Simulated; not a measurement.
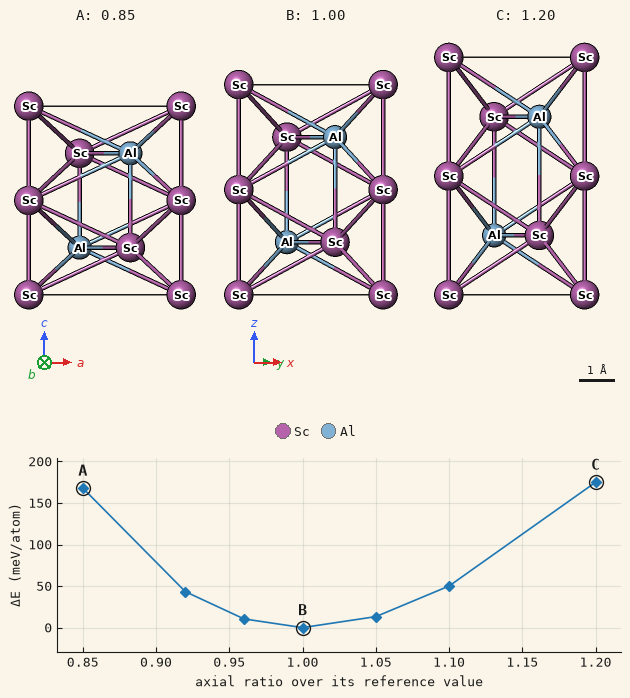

A scan of a crystal of Sc$_{2}$Al (P6_3/mmc): the ratio of the cell's length along z to its lengths across, counted as 1 for the reference, is changed at fixed volume (a c/a path), with the atoms kept at their fractional coordinates. x, y and z are the Cartesian axes of the input. The lettered frames are marked on the plot. The picture is a ball-and-stick view of the cell of the calculation, seen along the b axis.

Theory: DFT r2SCAN, scalar-relativistic, plane waves, PAW. Settings: plane-wave cutoff 500 eV; k-point mesh 12 × 12 × 10; occupations gaussian; smearing width 0.15 eV; no spin polarisation. Energies (free energies at the smearing named) are counted from the relaxed crystal.

### What does the scan show?

Of the computed points the lowest is at the relative ratio 1.00, 0.0 meV/atom. The end points stand at 167.9 meV/atom (0.85) and 175.0 meV/atom (1.20). The distortion keeps the space group P6_3/mmc. At the relative ratio 1.20 the cell of the drawing goes a 4.888 → 4.600 Å, b 4.888 → 4.600 Å, c 6.163 → 6.960 Å.

Time and hardware: 7 of the runs behind this (r2SCAN single point; inputs of 6 atoms) needed 98 s to 2.1 min of wall time each (median 1.7 min), on one thread of Intel Xeon at 2.5 GHz (Skylake/Cascade Lake). The hosts were shared, and the program was a development build.
